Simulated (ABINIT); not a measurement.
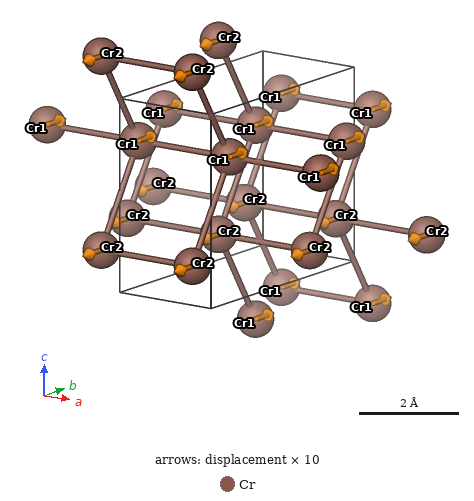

This is a relaxation of crystalline Cr (set up in Cmcm). The starting structure is drawn; orange arrows show the displacements (the part carried along by the change of the cell is left out), magnified 10 times.

The picture is a ball-and-stick view of the conventional cell (2 times the calculation's cell), seen from a free direction. Lengths and directions refer to the drawn axes.

The run lets cell and atoms move.

Method: Kohn-Sham DFT of a periodic cell, PBEsol, JTH PAW PBE v2.0 (ABINIT).

Input
```
# Pseudopotentials
pp_dirpath "./"
pseudos "Cr.GGA_PBE-JTH.xml"

# Structure
acell 3*1.0 Angstrom
rprim
     1.1470505050    -2.4670251200     0.0000000000
     1.1470505050     2.4670251200     0.0000000000
     0.0000000000     0.0000000000     4.0643107400
ntypat 1
znucl 24
natom 2
typat 1 1
xred
     0.8705325800     0.1294674200     0.7500000000
     0.1294674200     0.8705325800     0.2500000000
chkprim 0
chksymtnons 0
tolsym 1.0e-6

# Plane-wave basis
ecut 23.0
pawecutdg 45.0
pawxcdev 0
pawovlp -1

# k points
kptopt 1
ngkpt 8 8 4
nshiftk 1
shiftk 0.0 0.0 0.0

# Exchange and correlation
ixc -116133

# Bands and occupations
nband 20
occopt 3
tsmear 0.05 eV

# Spin
nsppol 2
spinat
     0.0000000000     0.0000000000     3.0000000000
     0.0000000000     0.0000000000     3.0000000000

# SCF cycle
nstep 100
tolvrs 1.0e-9

# Output
iomode 3
prtwf 0
prtden 0
prteig 0
prtebands 0
enunit 1

# Relaxation
ionmov 2
ntime 60
tolmxf 0.0001
optcell 2
dilatmx 1.08
ecutsm 0.5
```

Run as
```bash
mpirun --bind-to none -np 4 abinit run.abi > log 2>&1
```

What happened in the run?

Answer. Over 12 geometry steps the energy falls by 19.2 meV per atom. Largest force component: 0.12 eV/Å at the start, under 0.0001 eV/Å at the end. The pressure goes from −1.98 to 0.00 GPa. The largest moves relative to the cell, 0.066 Å, are those of Cr1 and Cr2. Cr1 goes along +b. Cell: a 2.294 → 2.275 Å (−0.8 %), b 4.934 → 4.742 Å (−3.9 %), c 4.064 → 4.224 Å (+3.9 %). Volume −0.9 %. Near-neighbour distances that change, for instance: Cr1–Cr2 2.400 → 2.512 Å, Cr1–Cr1 2.721 → 2.630 Å, Cr1–Cr1 (another image) 2.294 → 2.275 Å, Cr1–Cr2 (another image) 2.619 → 2.603 Å. The space group stays Cmcm (No. 63).

Limits of the set-up: the k-point mesh may be coarse for a cell with partly filled bands; only the magnetic order of this start and cell was tried (total moment 0.0 μB per cell).

Run time: the PBEsol cell relaxation behind this (2 atoms in its input) needed 6.7 min of wall time on 4 MPI ranks of Arm Neoverse V1. The host was shared with other jobs, which can slow a run.
